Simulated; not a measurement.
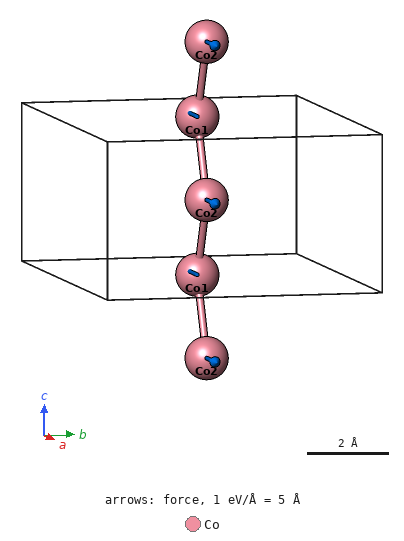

Starting geometry of a wire of composition Co with the computed forces as blue arrows. The picture is a ball-and-stick view of the cell of the calculation, with the vacuum cut short, seen slightly off an axis.

Case: zigzag chain of atoms.

Computed with an electronic-structure code, DFT PBE, scalar-relativistic, plane waves, PAW.

The input:
```yaml
crystal:
  lattice:
    - [10.0, 0.0, 0.0]
    - [0.0, 9.3, 0.0]
    - [0.0, 0.0, 3.9417647638]
  atoms:
    - { symbol: Co, position: [0.4507279405, 0.5, 0.0], spin: 1.99 }
    - { symbol: Co, position: [0.5492720595, 0.5, 0.5], spin: 1.99 }
basis:
  ecutwfc: 420
kpoints:
  mp_grid: { grid: [1, 1, 16] }
hamiltonian:
  xc: pbe
scf:
  occupations: { method: gaussian, width: 0.05 }
output:
  forces: true
  stress: true
  eigenvalues: true
  populations: true
  write_density: true
  write_potential: true
  elf: true
  volumetric_format: npy
magnetization:
  spin_polarized: true
relax:
  adjacent_minimum: "off"
  f_tol: 0.01
  max_steps: 45
  cell: { fix: [a, b, alpha, beta, gamma], stress_tol: 0.03 }
```

Run as
```bash
dft run input.yaml --threads 2 --pin off --max-ram 5120MiB --backend cpu --events-out ev --progress --plain --runs-dir out
```

> Is this structure relaxed? If not, where do the atoms go?

It isn't relaxed: the largest force vector, on Co atoms, is 0.22 eV/Å. The atoms end up moving mostly along the starting forces (cosine between the two patterns 1.00). After 13 accepted moves (16 points after the start) the energy has fallen by 1.169 eV per cell of the calculation. The largest force component goes from 0.22 to 0.006 eV/Å. The line search rejected the trial steps at points 3, 12 of the run, counted from 0. At 1 point the geometry stayed and the basis and grid were re-selected for the new cell (energy shift of 5.5 meV per cell of the calculation at most each time). The largest moves relative to the structure's centre, 0.48 Å, are those of Co1 and Co2. Along the periodic axis the drawn cell goes c 3.942 → 2.303 Å (−41.6 %). Near-neighbour distances that change, for instance: Co1–Co1 3.942 → 2.303 Å, Co1–Co2 2.204 → 2.265 Å. Among the angles between lasting bonds that change: Co2–Co1–Co2 126.9° → 61.1°. Cost: 2.3 min on 2 threads of Arm Neoverse V1, on a shared host, peak memory 0.61 GiB.

Limits of the set-up: the k-point mesh may be coarse for a cell with partly filled bands.
